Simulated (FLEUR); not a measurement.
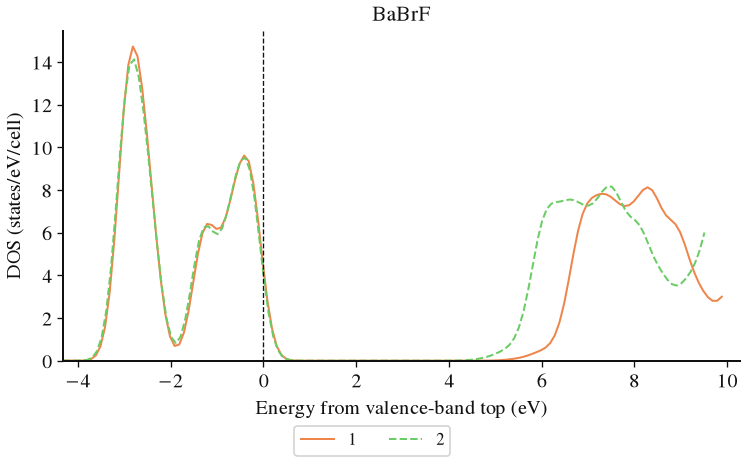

Total densities of states of BaBrF, space group P4/nmm (No. 129), 6 atoms in the cell (a = 4.508 Å, c = 7.441 Å (tetragonal axes)), by two methods on the same cell. The DOS curves are built from the levels of the k mesh with Gaussians 0.55 eV wide, which also blur the band edges; ripples of that width can come from the mesh. Each is counted from its own valence-band top.

### Which curve is which? The methods: r2SCAN, LDA.

1 is r2SCAN; 2 is LDA. r2SCAN gives a gap of 5.37 eV and LDA gives a gap of 4.63 eV.

Settings. r2SCAN: all-electron, no spin polarisation, no spin-orbit coupling, 6×6×4 k mesh, Fermi-Dirac smearing of 0.05 eV (FLEUR MaX-R8.1 (later development tree)). LDA: all-electron, no spin polarisation, no spin-orbit coupling, 6×6×4 k mesh, Fermi-Dirac smearing of 0.05 eV (FLEUR).

Gaps are the smallest over all k points computed. Spin-orbit coupling is left out, which matters for Br. LDA, GGA and most meta-GGA functionals understate gaps. r2SCAN: the meta-GGA is that of a development version, with a GGA for the radial functions and cores and without core tails.

Wall times with 6 atoms in the input: LDA band structure, 3.3 min on 4 MPI ranks of Arm Neoverse V2; r2SCAN band structure, 5.2 min on 4 MPI ranks of Arm Neoverse N1. Each time covers all that its run computed. The hosts were shared with other jobs.
